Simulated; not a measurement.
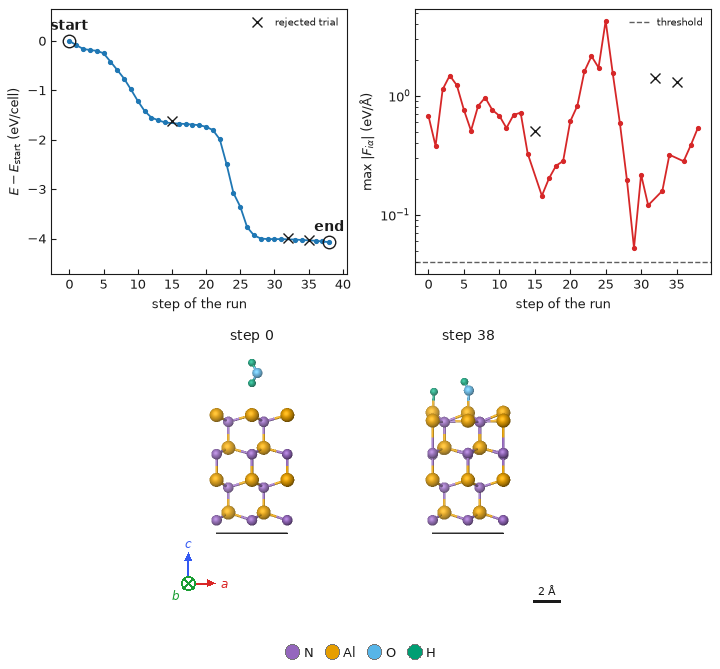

First and last geometry of a constrained relaxation of a slab of composition Al16H2N16O (cut from the P6_3mc phase), with the history of the run. The picture is a ball-and-stick view of the cell of the calculation, outlined in the plane, without the vacuum (origin shifted), seen along the b axis.

Case: 1 H2O a cell, upright, over a top Al site. The slab is the (0 0 1) face of AlN with H2O on it. 16 atoms are held fixed.

All numbers below come from DFT PBE+D3(BJ), scalar-relativistic, plane waves, PAW. Set-up: plane-wave cutoff 420 eV; k-point mesh 3 × 3 × 1; occupations gaussian; smearing width 0.05 eV; no spin polarisation; dipole correction; atoms relaxed in a fixed cell; force threshold 0.04 eV/Å; at most 100 steps.

Read the history and describe the run.

The run was cut off at its time limit before it had confirmed the relaxation, so the last structure need not be the relaxed one. After 35 accepted moves (38 points after the start) the energy has fallen by 4.072 eV per cell of the calculation. Largest force component: 0.68 eV/Å at the start, 0.54 eV/Å at the end. The line search rejected the trial steps at points 15, 32, 35 of the run, counted from 0. The largest move is that of an H atom, 3.06 Å at 78° to the normal (−c side). By element the largest moves are H 3.06 Å, O 1.40 Å, Al 0.43 Å, N 0.09 Å. The lattice vectors keep their values. Among the contacts that change: Al–H 3.940 → 1.595 Å, H–O 0.990 → 3.181 Å, Al–O 3.260 → 1.725 Å, Al–N 2.982 → 2.474 Å. New bonds form, among them: Al–H (3.94 → 1.60 Å), Al–O (3.26 → 1.72 Å). Bonds break, among them: H–O (0.99 → 3.18 Å). Among the angles between lasting bonds that change: Al–N–Al 106.1° → 93.3°, Al–N–Al 106.1° → 93.8°, N–Al–N 112.7° → 121.6°.

Limits of the set-up: the periodic images lie only 6.2 Å apart, so the values are limited by the cell's size.

Run time: the PBE+D3(BJ) relaxation behind this (35 atoms in its input) was stopped at its time limit after 33 min of wall time on 2 threads of Intel Xeon Platinum 8259CL (Skylake/Cascade Lake), with a peak memory of 2 GiB. The command was `dft run input.yaml --threads 2 --pin off --max-ram 5120MiB --backend cpu --events-out ev --progress --plain --runs-dir out`. The host was shared, so the time is rough. The program was a development build.
